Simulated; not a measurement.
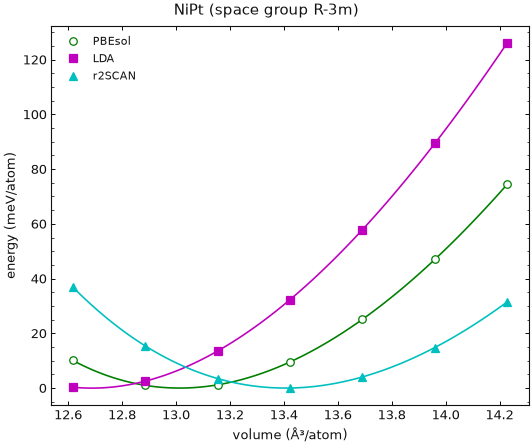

The picture above shows the energy against volume, with one curve for each functional, for NiPt (space group R-3m).

Calculation: all-electron LAPW DFT, collinear spins; energies at scaled volumes of the given cell, shape and fractions fixed, counted from the fit's minimum, third-order Birch-Murnaghan fit. All runs: collinear spin.

- k mesh: 11×11×11
- occupations: Fermi–Dirac
- smearing width: 0.05 eV
- potentials: all electron LAPW, scalar relativistic

### Order the curves by fitted equilibrium volume, smallest first.

LDA 12.688, PBEsol 13.013, r2SCAN 13.407 Å³/atom.

### Order the curves by fitted bulk modulus, smallest first.

r2SCAN 225.5, PBEsol 252.6, LDA 272.9 GPa.

Limits of the calculation: spin-orbit coupling left out, heavy elements; the atomic fractions, and in a volume scan the shape, are frozen while scaling, which makes layered, chain and framework solids too stiff.

Run times: 3 timed runs behind this (inputs of 2 atoms) took 6.6 to 11 min of wall time each, on 2 threads of Arm Neoverse V1 or Arm Neoverse V2. The hosts were shared, so the times are rough. The program was a development build.
